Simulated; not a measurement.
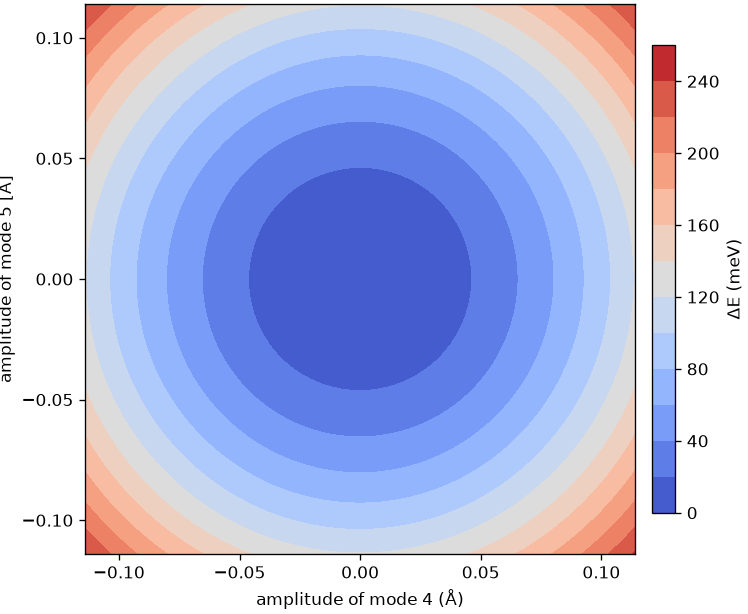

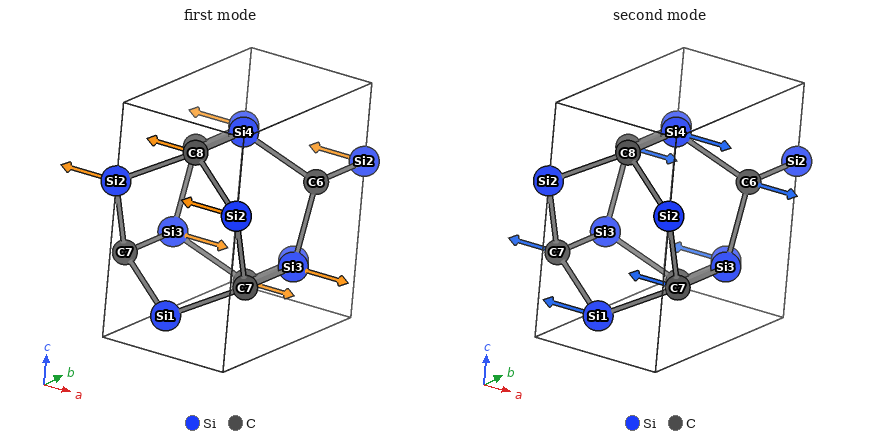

Energy landscape of SiC (P6_3mc, No. 186; 8 atoms in the cell). The energy is mapped over two normal modes frozen in (zone-centre modes of the 8-atom cell of this scan, which folds in the wave vector (0, 1/2, 0) of the primitive cell). The first coordinate is: amplitude of mode 4 (257 cm⁻¹), largest displacement; the second: amplitude of mode 5 (257 cm⁻¹), largest displacement. Nothing is relaxed (the cell and all other modes fixed). The scan uses a 7 × 7 grid; 25 points were computed and 24 follow by symmetry. Points are written as (first, second). Energies are in meV per cell, from the lowest grid point. The calculation used an electronic-structure code, DFT PBE, scalar-relativistic, plane waves, PAW. Settings: cutoff 520 eV, k-mesh 10×6×6 in the order of the run's cell vectors, gaussian smearing 0.05 eV, no spin polarisation.

In the figure: filled contours. Between grid points the surface is interpolated. The second picture is the structure at the lowest point

**Summarise what can be read from the map.**

The lowest grid point is at (0.000 Å, 0.000 Å). No other kind of well shows on this grid. The highest grid point, (−0.114 Å, 0.114 Å), lies 242 meV above the lowest. The gap on the k-mesh is 2.4 eV at the lowest point and runs from 2.1 to 2.4 eV over the map.

The input of one point:

```yaml
crystal:
  lattice:
    - [-3.0920366051, 0.0, 0.0]
    - [0.0, 0.0, -5.073898483]
    - [0.0, -5.3555644989, 0.0]
  atoms:
    - { symbol: Si, position: [0.5, 0.9954360994, 0.1666666667] }
    - { symbol: Si, position: [0.0, 0.9954360994, 0.6666666667] }
    - { symbol: Si, position: [0.0, 0.4954360994, 0.3333333333] }
    - { symbol: Si, position: [0.5, 0.4954360994, 0.8333333333] }
    - { symbol: C, position: [0.5, 0.6195639006, 0.1666666667] }
    - { symbol: C, position: [0.0, 0.6195639006, 0.6666666667] }
    - { symbol: C, position: [0.0, 0.1195639006, 0.3333333333] }
    - { symbol: C, position: [0.5, 0.1195639006, 0.8333333333] }
basis:
  ecutwfc: 520.0
kpoints:
  mp_grid: { grid: [10, 6, 6] }
hamiltonian:
  xc: pbe
  pseudopotentials: { kind: paw, paw: { folder: soft_1 } }
scf:
  occupations: { method: gaussian, width: 0.05 }
output:
  forces: true
  stress: true
  eigenvalues: true
  write_density: true
  write_potential: true
  elf: true
  volumetric_format: npy
```

Time for the 25 points that were run: 14 min on 2 threads of Arm Neoverse N1 (shared host).
